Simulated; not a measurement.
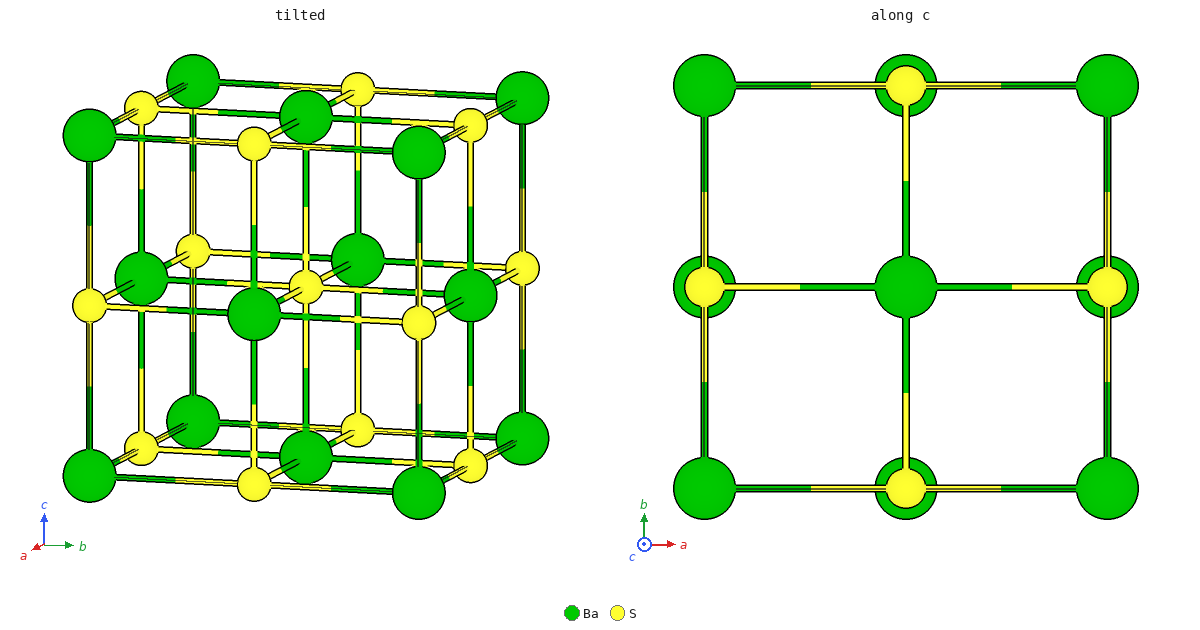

The figure gives a ball-and-stick picture of the atoms, viewed slightly off an axis and along the c axis. Lines trace the edges of the conventional unit cell. Cell: a = 6.43 Å, b = 6.43 Å, c = 6.43 Å, α = 90.00°, β = 90.00°, γ = 90.00°.

Starting structure: a structure as deposited in the Crystallography Open Database. Earlier steps of the study may have refined or changed the cell and positions. It went into a calculation with the program.

Q: Give a description of the structure.

A: Formula: BaS. Symmetry: Fm-3m (No. 225), face-centred cubic lattice. It belongs to the family called rock salt (NaCl type). Atoms per cell: 8 (4 Ba, 4 S). Each Ba atom is coordinated by six S in an octahedral arrangement at about 3.2 Å. Each S has six Ba in an octahedral arrangement at about 3.2 Å. The bonds build a three-dimensional framework.

The calculation used an electronic-structure code, DFT r2SCAN, scalar-relativistic, plane waves, PAW, with a basis cut at 500 eV, k-points about 0.21 Å⁻¹ apart, Gaussian smearing of 0.02 eV, no spin polarisation.

Q: What does the calculation say: metal or gapped?

A: A semiconductor at this level, with a gap of 2.58 eV, indirect.

Q: Give the Bader charge of each element.

A: Ba +1.47 e; S -1.47 e.

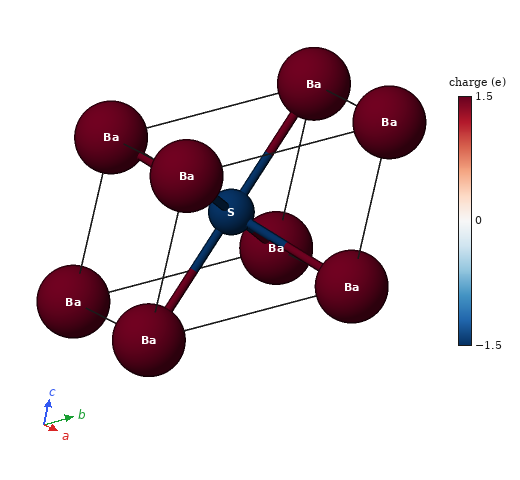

The atoms coloured by those charges. The run's cell of 2 atoms is drawn, so axes and origin can differ from the first picture.

Q: Does the calculation find this structure at rest?

A: Yes. All forces vanish to within 0.01 eV/Å. The pressure is -0.1 GPa, close to zero.

The r2SCAN single point behind this (2 atoms in its input) needed 19 s on one thread of Arm Neoverse V2, with a peak memory of 0.52 GiB. Command: `dft run input.yaml --threads 1 --pin off --max-ram 2560MiB --backend cpu --events-out ev --progress --plain --runs-dir out`. The host was shared with other jobs. The program was a development build.
